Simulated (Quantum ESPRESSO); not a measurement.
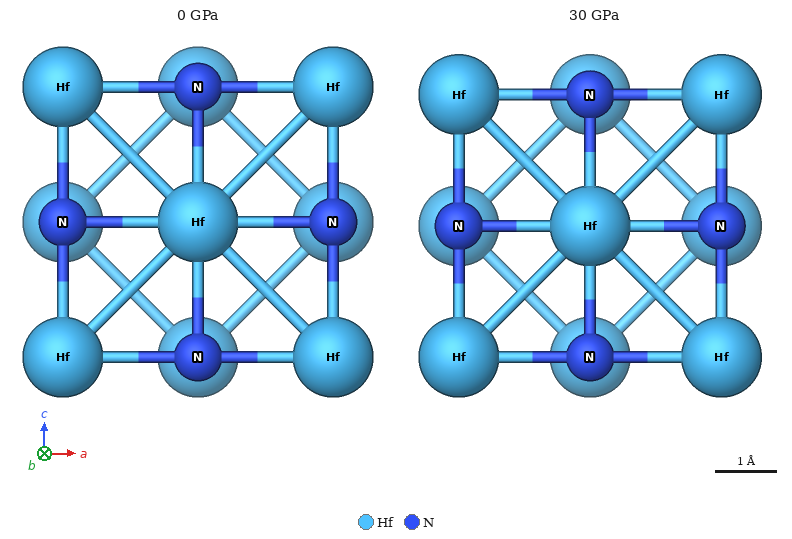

A crystal of HfN (set up in Fm-3m), relaxed (cell and atoms) at several target pressures. The picture shows the first and the last member. The picture is a ball-and-stick view of the conventional cell (4 times the calculation's cell), seen along the b axis. Lengths and directions refer to the drawn axes.

Computed with Quantum ESPRESSO 7.5: PBEsol, GBRV 1.5 PBEsol. (plane-wave cutoff 707.5 eV; k-point mesh 10 × 10 × 10; occupations fermi-dirac; smearing width 0.05 eV; no spin polarisation)

```tsv
pressure (GPa)	volume (Å³/atom)	a (Å)
0	11.374	4.498
2	?	?
5	11.186	4.473
10	11.014	4.450
20	10.705	4.408
30	10.436	4.371
```

Estimate the missing row from the others, and compare with the calculation.

Answer. Murnaghan's form V = V₀(1 + B′P/B₀)^(−1/B′), with V₀ = 11.374 Å³ from the row at zero pressure, fits the other rows with B₀ = 291 GPa and B′ = 4.11 (largest miss 0.001 Å³). At 2 GPa it gives 11.374 × (1 + 4.11 × 2/291)^(−1/4.11) = 11.297 Å³ per atom. The calculation gives 11.297 Å³/atom (a = 4.488 Å). The estimate is right to the digits shown. From the first member to the last: Hf–Hf 3.180 → 3.090 Å, Hf–N 2.249 → 2.185 Å.

The whole series:

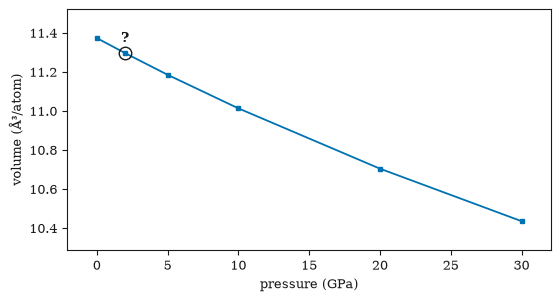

Whether another phase lies lower wasn't checked.

Cost: 5 timed runs behind this (PBEsol cell relaxation; inputs of 2 atoms) took 31 to 40 s of wall time each (median 33 s), on 2 MPI ranks of Arm Neoverse V2. Launch command: `OMP_NUM_THREADS=1 mpirun -n 2 pw.x -nk 2 -in pw.in > pw.out`. The hosts were shared with other jobs.
